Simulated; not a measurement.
## BiSe2: band-structure calculation (part 1 of 2)

- system: BiSe2 (C2/m, 12 atoms in the cell)
- method: DFT PBEsol, scalar-relativistic, plane waves, PAW, no spin polarisation

The structure comes from a database or a generator, so it may or may not be a known phase. Figures and captions count atoms from 1; the log counts them from 0 in places.

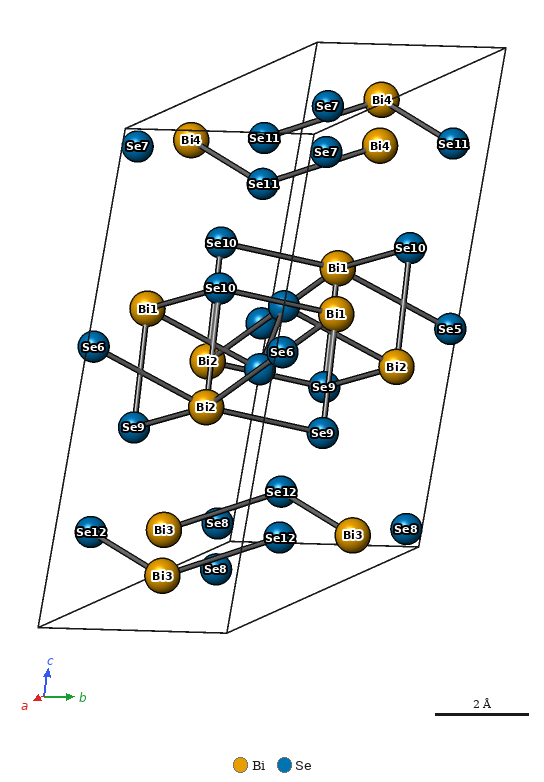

The input geometry (ball-and-stick view of the cell 2 times as large as that of the calculation, set on its symmetry axes, seen slightly off an axis; atoms are numbered from 1 in the order of the input). Near neighbours in the crystal (not all of them lie inside the picture): Bi has 5 Se at 2.73 to 3.02 Å; Se has 2 Bi at 2.98 to 3.02 Å and 1 Se at 2.39 to 2.40 Å; Se has 3 Bi at 2.73 to 2.99 Å.

## Key numbers

- outcome: converged
- space group (tolerance 0.01 Å): C2/m (12)
- electrons treated: 188
- free energy: −92364.8810 eV
- Fermi energy: 8.041 eV
- gap on the k-point mesh: 0.68 eV
- gap on the band path: 0.68 eV
- pressure: −2.54 GPa
- largest force (length of the vector): 0.152 eV/Å
- hardware: 4 threads of Intel Xeon @ 2.70GHz, 189 GiB of memory available, shared host
- wall time: 4.2 min (CPU time 16 min)
- peak memory: 5.6 GiB

## Notes

Spin–orbit coupling is left out, which matters for Bi.

## Input file
```yaml
crystal:
  lattice:
    - [8.4299417008, -2.1166306842, -0.0744215003]
    - [8.4299417008, 2.1166306842, -0.0744215003]
    - [-7.5751939108, 0.0, 10.126083474]
  atoms:
    - { symbol: Bi, position: [0.6963453933, 0.6963453933, 0.5866948502] }
    - { symbol: Bi, position: [0.3036546067, 0.3036546067, 0.4133051498] }
    - { symbol: Bi, position: [0.3845319788, 0.3845319788, 0.0895417312] }
    - { symbol: Bi, position: [0.6154680212, 0.6154680212, 0.9104582688] }
    - { symbol: Se, position: [0.036736131, 0.036736131, 0.4432901704] }
    - { symbol: Se, position: [0.963263869, 0.963263869, 0.5567098296] }
    - { symbol: Se, position: [0.9127044859, 0.9127044859, 0.9490461238] }
    - { symbol: Se, position: [0.0872955141, 0.0872955141, 0.0509538762] }
    - { symbol: Se, position: [0.6552665885, 0.6552665885, 0.3416005063] }
    - { symbol: Se, position: [0.3447334115, 0.3447334115, 0.6583994937] }
    - { symbol: Se, position: [0.2039394278, 0.2039394278, 0.8435785995] }
    - { symbol: Se, position: [0.7960605722, 0.7960605722, 0.1564214005] }
basis:
  ecutwfc: 420
kpoints:
  mp_grid: { grid: [8, 8, 4] }
  band_path:
    path:
      - [[0.0, 0.0, 0.0], [-0.27490917, 0.27490917, 0.0]]
      - [[-0.72509083, -0.27490917, 0.0], [-0.5, -0.5, 0.0], [0.0, 0.0, 0.0], [-0.5, -0.5, 0.5], [-0.74521866, -0.25478134, 0.5]]
      - [[-0.25478134, 0.25478134, 0.5], [0.0, 0.0, 0.5], [0.0, 0.0, 0.0]]
      - [[-0.5, 0.0, 0.5], [0.0, 0.0, 0.0], [-0.5, 0.0, 0.0]]
    npoints: 10
hamiltonian:
  xc: pbesol
scf:
  occupations: { method: gaussian, width: 0.02 }
  n_extra_bands: 30
output:
  forces: true
  stress: true
  eigenvalues: true
  populations: true
  dos: { projected: true, de: 0.02, nscf_kmesh: { grid: [12, 12, 6] } }
  bader: false
  write_density: true
  write_potential: true
  elf: true
  volumetric_format: npy
```

Launched with:
```bash
dft run input.yaml --threads 4 --pin off --max-ram 8192MiB --backend cpu --events-out ev --progress --plain --runs-dir out
```

## Log
```
basis.fft_grid_basis auto: the FFT boxes are laid along the combinations [[1, -1, 0], [0, 1, 0], [1, 0, 1]] of the cell's own vectors, 4.233, 8.692 and 10.308 Å long. The dense box has 30×60×72 points. Along the cell's own vectors, as sized, it would have 60×60×90, 2.50 times as many. Of the 4 symmetry operations that the crystal satisfies within crystal.symmetry.tolerance (time reversal apart; of a slab, those that keep its plane) the dense box along the cell's own vectors carries 4, and the one as laid loses 2 of those. basis.fft_grid_basis: typed keeps the cell's own vectors: state it where this run's energies or levels are differenced outside the engine with another run's, or held beside a run that keeps those vectors. Those combinations have planes normal to reciprocal vector 3, as the cell's own vectors have. Each planar average written beside output.write_density, output.write_potential has a row for each plane of the box: 72. The volumetric files lie along those combinations, not along the cell's own vectors: a cube or XSF file states them, and fields.json those of NumPy files.
scf.n_extra_bands = 30 over 94 filled bands (N_el = 188.0): the run solves 124 bands
Engine: dft, x86_64-unknown-linux-gnu
Pseudopotentials: kind: paw
Pseudopotential: Bi, paw, valence charge 15, recommended cutoff 420 eV (normal), Bi.paw
Pseudopotential: Se, paw, valence charge 16, recommended cutoff 420 eV (normal), Se.paw
Functional definition: PBEsol
  exchange = pbesol_x
  correlation = pbesol_c
Crystal: 12 atoms, lattice volume = 358.974 Å³
Basis set: ecut = 420 eV, 6991 PW (Γ), FFT grids on a1−a2, a2, a1+a3, exchange–correlation on 60×120×144 points (8 copies of the dense FFT grid, shifted against one another)
Bands: 124, of which v1, the nominal top of the filled ones, is band 94 counted from 1 (93 counted from 0)
Symmetry: 4 space group operations
Space group: C2/m (ITA 12), of the structure as read, at distance tolerance 7.1e-5 Å
k-points: 78 of 256
Non-local potential: Bi, projectors of the file, l = 0: 2, l = 1: 2, l = 2: 2, l = 3: 2
Non-local potential: Se, projectors of the file, l = 0: 2, l = 1: 2, l = 2: 3, l = 3: 1
PAW form: soft (Blöchl's): semilocal exchange-correlation on the pseudo side does not see the compensation charge
PAW frozen core: Bi, regenerated for the run's functional, and the local potential with it (the file was generated under x = pbe(κ = 0.804, μ = 0.2195149727645171), c = pbe(β = 0.06672455060314922))
PAW frozen core: Se, regenerated for the run's functional, and the local potential with it (the file was generated under x = pbe(κ = 0.804, μ = 0.2195149727645171), c = pbe(β = 0.06672455060314922))
PAW one-centre angular grid: Bi, 590 points (default); XC on 64 Gauss nodes
PAW one-centre angular grid: Se, 590 points (default); XC on 64 Gauss nodes
Initial density: superposition of atomic densities (neutral atoms: chi_scale 0, normalization atom), corrected by the library's trained network
Initial wavefunctions: pseudopotential atomic-orbital guess
Functional: x = pbesol(κ = 0.804, μ = 0.12345679012345678), c = pbesol(β = 0.046)
SCF iter   1: F=—  HF=-92364.894963 eV  |F-HF|=—  |Δ(HF+E_count)|=         —  Δρ=2.59e-3  dr2=4.58e-2  ethr=1.77e-3  ⟨swp⟩=6.0  Hψ=37112  notcnv=0  defer=1027
preconditioner: auto → Resta (q_TF=auto, 2.449 Å⁻¹)  ε∞=3.2  [insulator: Δε(μ)=0.636 eV  Ē_g=10.982 eV  σ=0.020 eV  W_gap=1.00  n_scr=90 (ndim 8)  ℏωp=16.2 eV  f_vac=0.057  D(μ)=0.00/eV (n_scr^D=0)  ε∞_Penn≈3.2]
SCF iter   2: F=—  HF=-92364.880832 eV  |F-HF|=—  |Δ(HF+E_count)|=   1.41e-2  Δρ=1.17e-3  dr2=4.76e-3  ethr=2.44e-5  ⟨swp⟩=3.0  Hψ=18950  notcnv=0  defer=1877
SCF iter   3: F=—  HF=-92364.880688 eV  |F-HF|=—  |Δ(HF+E_count)|=   1.44e-4  Δρ=5.23e-4  dr2=1.08e-3  ethr=2.53e-6  ⟨swp⟩=2.0  Hψ=12007  notcnv=0  defer=1877
SCF iter   4: F=—  HF=-92364.880930 eV  |F-HF|=—  |Δ(HF+E_count)|=   2.42e-4  Δρ=1.81e-4  dr2=1.97e-4  ethr=5.73e-7  ⟨swp⟩=2.2  Hψ=10814  notcnv=0  defer=1877
SCF iter   5: F=—  HF=-92364.880951 eV  |F-HF|=—  |Δ(HF+E_count)|=   2.12e-5  Δρ=7.39e-5  dr2=3.15e-5  ethr=1.05e-7  ⟨swp⟩=2.0  Hψ=10026  notcnv=0  defer=1877
SCF iter   6: F=—  HF=-92364.880983 eV  |F-HF|=—  |Δ(HF+E_count)|=   3.13e-5  Δρ=1.94e-5  dr2=2.29e-6  ethr=1.68e-8  ⟨swp⟩=2.0  Hψ=9533  notcnv=0  defer=1877
SCF iter   7: F=—  HF=-92364.880984 eV  |F-HF|=—  |Δ(HF+E_count)|=   1.34e-6  Δρ=9.13e-6  dr2=5.10e-7  ethr=1.22e-9  ⟨swp⟩=2.0  Hψ=13597  notcnv=0  defer=1877
SCF iter   8: F=-92364.880984 eV  HF=-92364.880984 eV  |F-HF|=3.72e-8  |Δ(HF+E_count)|=   3.05e-7  Δρ=2.37e-6  dr2=3.21e-8  ethr=5.32e-11  ⟨swp⟩=16.1  Hψ=89644  notcnv=0
SCF 1 converged in 8 iterations: F = -92364.880984 eV  dr2 = 3.21e-8
  greatest PAW one-centre occupation: 1.000 electrons in one spin orbital (limit 2), on the Se atom at site 7 (counted from 0), in its partial waves of l = 2
```

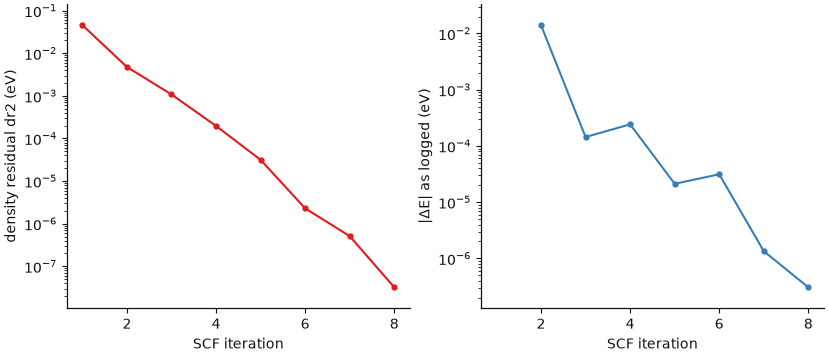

Convergence of the self-consistent field: density residual dr2 and size of the energy change against the SCF iteration. The residual falls at every step.

```
NSCF: frozen V_eff on 94 k-points
NSCF: frozen V_eff on 242 k-points
SCF converged after 8 iterations
Free energy (F): -92364.880984 eV
Harris-Foulkes:  -92364.880984 eV  (|F-HF|=3.72e-8)
Internal energy: -92364.880984 eV  (E = F + TS)
E sigma→0 (E₀):  -92364.880984 eV
Fermi energy:    8.041107 eV
--- Per-component energies (eV) ---
  E_band       = -3658.506348
  E_kinetic    = 2143.126774
  E_local      = -26924.488331  (includes V_loc(G=0)·N_el)
  E_nonlocal   = -2483.167954
  E_hartree    = 12186.265998
  E_xc         = -1423.313910
  E_vxc        = -1354.739936  (∫ρ·V_xc dr)
  E_paw        = -56982.351318  (= ΣΔE_a)
  E_vpaw       = 588.237320  (= ΣTr[D̂ρ^β])
  E_aug_tail   = -0.006651  (compensation charges beyond the density's cutoff)
  E_ewald      = -18889.372205
  E_core_change = 8.426612  (= ΣΔE_core)
  E_smearing   = -0.000000  (= −TS)
  E_closure    = -0.000000  (closes the sum)
  Σ components = -92364.880984   (vs F -92364.880984, Δ=0.00e0)
--- Forces (eV/Å), atoms counted from 1 ---
  atom   1  Bi     0.07838904    -0.00000000    -0.10753343
  atom   2  Bi    -0.07838904     0.00000000     0.10753343
  atom   3  Bi    -0.06967611     0.00000000    -0.13454330
  atom   4  Bi     0.06967611    -0.00000000     0.13454330
  atom   5  Se    -0.03490401    -0.00000000     0.09814298
  atom   6  Se     0.03490401     0.00000000    -0.09814298
  atom   7  Se     0.01425815     0.00000000     0.08028966
  atom   8  Se    -0.01425815    -0.00000000    -0.08028966
  atom   9  Se     0.03687892    -0.00000000     0.13239682
  atom  10  Se    -0.03687892     0.00000000    -0.13239682
  atom  11  Se    -0.02839259     0.00000000     0.11064188
  atom  12  Se     0.02839259    -0.00000000    -0.11064188
  max |Σ_I F_I| component: 2.78e-17 eV/Å
--- Stress (GPa, compression-positive) ---
       -2.658276      -0.000000      -0.026818
       -0.000000      -2.491740      -0.000000
       -0.026818      -0.000000      -2.471543
  P = ⅓ Tr σ = -2.5405 GPa (-25.405 kbar)
--- Band table (eV; the first three rows and the last of 78) ---
  k-point 0: bands = ["-40.1814", "-40.1110", "-40.0994", "-40.0917", "-40.0775", "-40.0766", "-40.0733", "-40.0074", "-39.9905", "-39.9893", "-39.9724", "-39.9677", "-39.9248", "-39.9240", "-39.9229", "-39.9221", "-39.8159", "-39.8149", "-39.8140", "-39.8130", "-39.5700", "-39.5699", "-39.5500", "-39.5500", "-39.5467", "-39.5466", "-39.5452", "-39.5450", "-39.5299", "-39.5297", "-39.5270", "-39.5269", "-39.4816", "-39.4814", "-39.4801", "-39.4800", "-39.4727", "-39.4726", "-39.4713", "-39.4713", "-15.2526", "-15.2468", "-15.2439", "-15.2418", "-15.2410", "-15.2382", "-15.2334", "-15.2320", "-15.2279", "-15.2243", "-15.2234", "-15.2221", "-15.2220", "-15.2200", "-15.2165", "-15.2151", "-15.2141", "-15.2098", "-15.2067", "-15.2018", "-6.8098", "-6.5275", "-5.5798", "-5.4131", "-4.7474", "-4.5959", "-4.3627", "-4.2910", "-2.2168", "-2.0328", "-1.7720", "-1.3220", "2.8625", "3.3923", "3.8573", "4.0428", "4.6143", "4.7911", "4.8019", "4.9414", "4.9439", "5.0903", "5.2021", "5.6329", "5.7083", "5.7748", "6.4729", "6.5464", "6.6012", "6.7783", "7.0132", "7.3428", "7.3822", "7.4881", "8.3793", "8.7757", "9.0670", "9.5197", "9.6183", "9.8430", "9.8905", "9.9162", "10.1357", "10.4529", "10.5867", "10.6395", "10.9767", "11.7870", "12.7486", "13.2551", "13.3731", "13.5540", "13.9795", "14.8028", "15.0118", "15.0808", "15.4496", "15.6089", "15.8697", "15.9034", "16.1030", "16.3363", "16.5826", "16.6728"]
```
